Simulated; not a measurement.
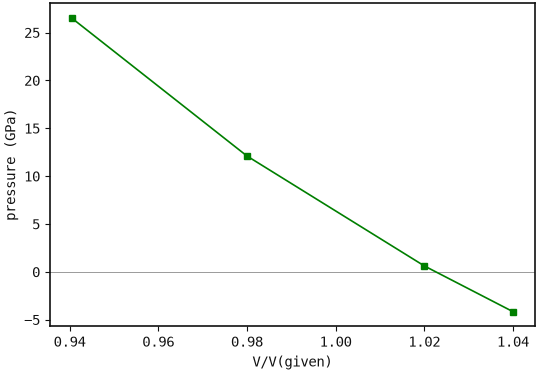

The picture above shows the pressure against V/V(given) for Rh, space group Fm-3m (No. 225).

Cell as given: a = 2.689 Å, b = 2.689 Å, c = 2.689 Å, α = 60.00°, β = 60.00°, γ = 60.00°; 1 atom.

Method: periodic Kohn-Sham DFT of a crystal at fixed atoms, scaled to the stated factor times the given cell; pressure positive in compression. Level: PBE.

```json
{"setting": "method", "value": "frozen-core PAW"}
{"setting": "relativity", "value": "scalar"}
{"setting": "k mesh", "value": "16×16×16"}
{"setting": "occupations", "value": "Fermi–Dirac"}
{"setting": "smearing width", "value": "0.08 eV"}
{"setting": "wave cutoff", "value": "420 eV"}
{"setting": "PAW set", "value": "soft_2"}
```

V(given) is 13.75 Å³/atom.

The numbers behind the figure:

```json
{"V/V(given)": "0.941", "pressure (GPa)": "26.5"}
{"V/V(given)": "0.980", "pressure (GPa)": "12.1"}
{"V/V(given)": "1.020", "pressure (GPa)": "0.6"}
{"V/V(given)": "1.040", "pressure (GPa)": "-4.2"}
```

Run times: 4 timed runs behind this took 1.8 to 2 s of wall time each, on one thread of Intel Xeon Platinum 8488C (Sapphire Rapids). The hosts were shared, so the times are rough. The program was a development build.
